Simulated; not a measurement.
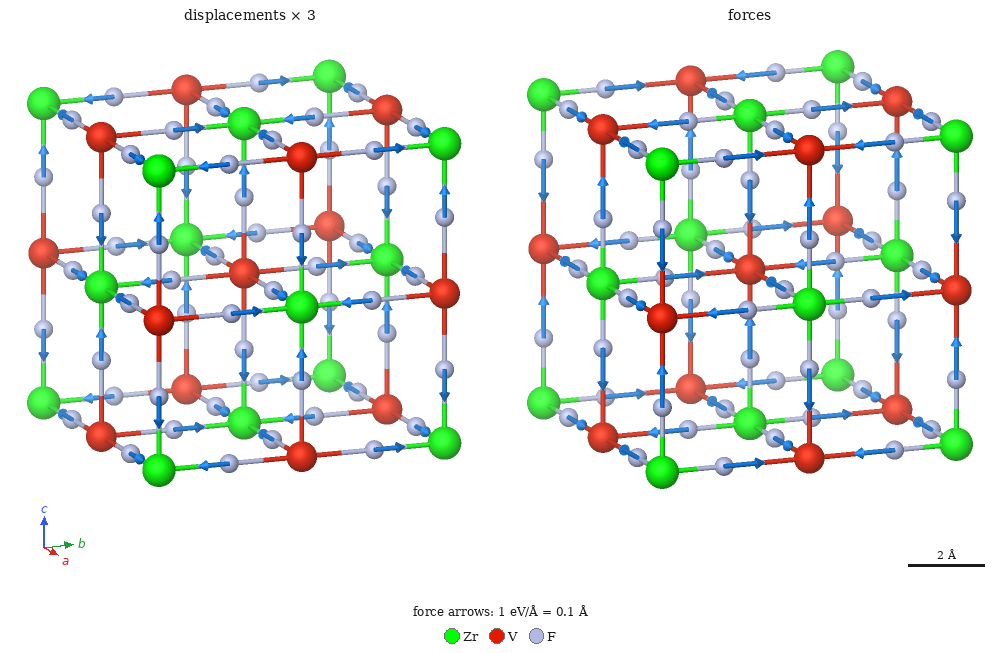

Left: crystalline ZrVF6 (set up in Fm-3m) in its unrelaxed database cell, with blue arrows for the displacements applied to it (without the part that the change of the cell carries along). Right: the displaced structure with the computed forces. Besides, all lengths are scaled by +2.9 % (volume +9.0 %). The picture is a ball-and-stick view of the conventional cell (4 times the calculation's cell), seen slightly off an axis. Lengths and directions refer to the drawn axes.

Theory: DFT PBE, scalar-relativistic, plane waves, PAW. Set-up: plane-wave cutoff 420 eV; k-point mesh 6 × 6 × 6; occupations gaussian; smearing width 0.02 eV; collinear spin.

### How do the forces relate to the distortion?

The F atoms are displaced by 0.30 Å relative to the cell. No relaxation follows. It costs 1053 meV per atom. Pressure: 3.7 GPa before, 34.3 GPa after. The largest forces, 12 eV/Å, act on 6 F atoms of the calculation's cell. The forces point straight back along the displacements (cosine −1.00). The absolute magnetisation per cell goes from 3.07 to 3.11 μB (net moment 3.00 and 3.00 μB). Among the bonded contacts that change: F–V 2.065 → 2.422 Å, F–Zr 1.996 → 1.757 Å. The space group stays Fm-3m (No. 225).

Time and hardware: of two timed runs behind this (PBE single point; inputs of 8 atoms), the shorter took 20 s of wall time and the longer 23 s, on one thread of Arm Neoverse V1. Launch command: `dft run input.yaml --threads 1 --pin off --max-ram 2560MiB --backend cpu --events-out ev --progress --plain --runs-dir out`. The hosts were shared, so the times are rough. The program was a development build.
